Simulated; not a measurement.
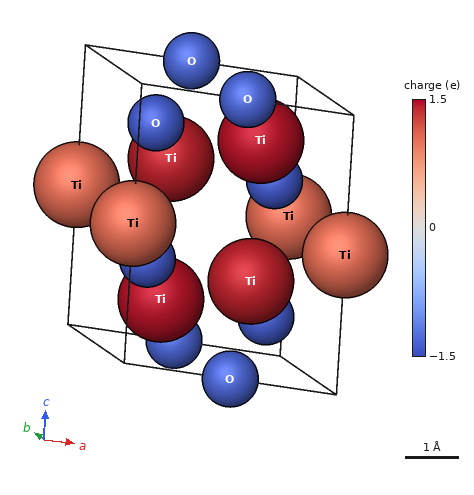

Crystal structure, spheres-only style, seen slightly off an axis. The edges of the cell (the run's own, in a reduced setting) are marked. The atoms of this TiO cell are coloured by their Bader charge.

The calculation used DFT PBE, scalar-relativistic, plane waves, PAW, with cutoff 420 eV, k-points about 0.19 Å⁻¹ apart, Gaussian smearing of 0.1 eV, no spin polarisation.

Question: What charges do the elements carry?

Answer: Most positive: Ti; most negative: O. Charges: about Ti +1.0 to +1.4 e; O -1.4 to -1.3 e.

Its origin is a structure as deposited in the Crystallography Open Database. Earlier steps of the study may have refined or changed the cell and positions. It was run through an electronic-structure code as a DFT input.

Run time: the PBE single point behind this (10 atoms in its input) needed 2.2 min on 2 threads of Intel Xeon Platinum 8488C (Sapphire Rapids), with a peak memory of 2.2 GiB. The host was shared, and the program was a development build.
